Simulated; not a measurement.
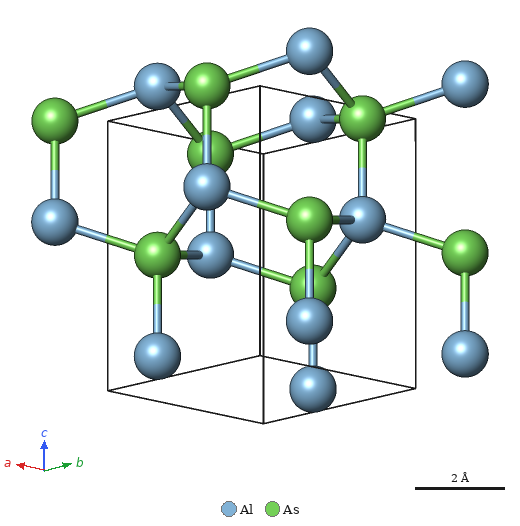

This is crystalline AlAs (built on the database structure type) at its r2SCAN-relaxed geometry. The picture is a ball-and-stick view of the cell of the calculation, repeated 2 × 2 × 1 with one cell outlined, seen from a free direction.

Level of theory: DFT, HSE06, plane waves, PAW. Settings: plane-wave cutoff 420 eV; k-point mesh 6 × 6 × 4; occupations fixed; no spin polarisation.

Now this is done to it. The cell is strained by −5.5 % along a and none across it (volume −5.5 %). The atoms were relaxed with r2SCAN under that strain, and this is a single point on that geometry.

Q: What does the calculation give for the changed structure?

A: Some distances before and after: Al–As 2.459 → 2.402 to 2.436 Å. The space group (tolerance 0.01 Å) goes from P6_3mc (No. 186) to Cmc2_1 (No. 36). Energy change: +34.1 meV per atom. The pressure goes from 0.2 to 4.9 GPa. The principal stresses (compression positive) are 8.8 GPa along a, 3.4 GPa along [1 2 0], 2.3 GPa along c. The forces stay under 0.01 eV/Å.

The changed structure in the same view:

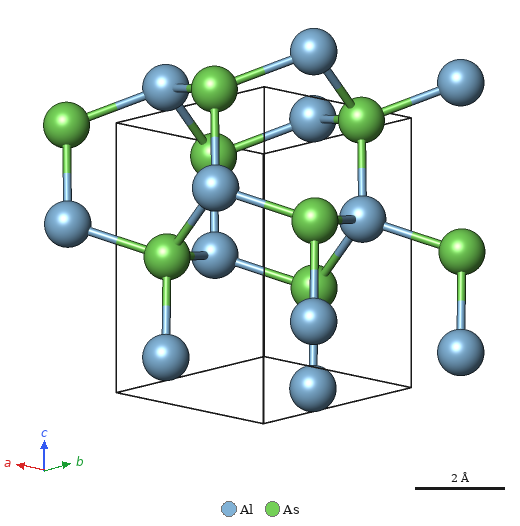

Run times: of two timed runs behind this (HSE06 single point; inputs of 4 atoms), the shorter needed 3.1 min of wall time and the longer 4.2 min, on 4 threads of Intel Xeon at 2.5 GHz (Skylake/Cascade Lake). The hosts were shared, so the times are rough. The program was a development build.
